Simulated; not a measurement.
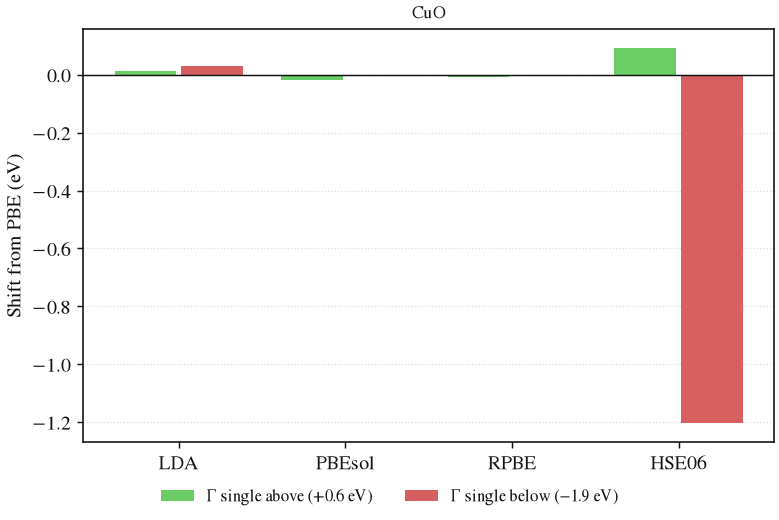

Levels near the Fermi level of CuO, space group Cccm, 4 atoms in the primitive cell (a = 2.93 Å, b = 2.93 Å, c = 5.16 Å, α = 90.00°, β = 90.00°, γ = 94.49°), a metal, by five methods on one cell, as shifts from PBE. Each level is counted from the Fermi level of its run and named by k point, degeneracy (spin aside) and side; the legend gives its PBE energy.

Q: Which method departs most from PBE, and how?

A: HSE06: it moves Γ single above by +0.09 eV and Γ single below by −1.20 eV. Exact exchange pushes filled levels down from the Fermi level and so widens the occupied bands. At these levels the other methods stay within 0.03 eV of PBE.

| method | Γ single above (eV) | Γ single below (eV) |
| --- | --- | --- |
| LDA | 0.61 | −1.85 |
| PBE | 0.60 | −1.89 |
| PBEsol | 0.58 | −1.89 |
| RPBE | 0.59 | −1.89 |
| HSE06 | 0.69 | −3.09 |

Settings. LDA: built-in PAW, 9×9×5 k mesh, 420 eV cutoff, Fermi-Dirac smearing of 0.05 eV. PBE: built-in PAW, 9×9×5 k mesh in the self-consistent step, 420 eV cutoff, Fermi-Dirac smearing of 0.05 eV. PBEsol: built-in PAW, 8×8×6 k mesh in the self-consistent step, 420 eV cutoff, Fermi-Dirac smearing of 0.05 eV. RPBE: built-in PAW, 9×9×5 k mesh, 420 eV cutoff, Fermi-Dirac smearing of 0.05 eV. HSE06: built-in PAW, 6×6×4 k mesh, 420 eV cutoff, Fermi-Dirac smearing of 0.05 eV. No run carries moments or holds spin-orbit coupling.

The run has no spin polarisation, though such a crystal can be magnetic. The usual form of CuO is monoclinic. LDA, PBE, PBEsol and RPBE: semilocal functionals often make such compounds metallic where correlation or magnetic order opens a gap, which also shifts bond lengths. LDA, PBEsol, RPBE and HSE06: the PAW data sets were made with another functional. LDA, PBE, PBEsol and RPBE: the k mesh is thin for a metal, so its Fermi level is uncertain. HSE06: the k mesh is thin for exact exchange. The meshes or smearings differ, which moves the Fermi levels.

Time and hardware: 5 timed runs behind this (inputs of 4 atoms) needed 2.8 to 77 s of wall time each (median 7.5 s), on 2 threads of various AMD EPYC and Arm Neoverse processors, plus one NVIDIA H100 GPU for one of the runs. Of these: RPBE single point, 2.8 s on 2 threads; LDA band structure, 7.5 s on 2 threads; HSE06 band structure, 77 s on one NVIDIA H100 GPU, with 2 threads. Each time covers all that its run computed. The hosts were shared, and the program was a development build.
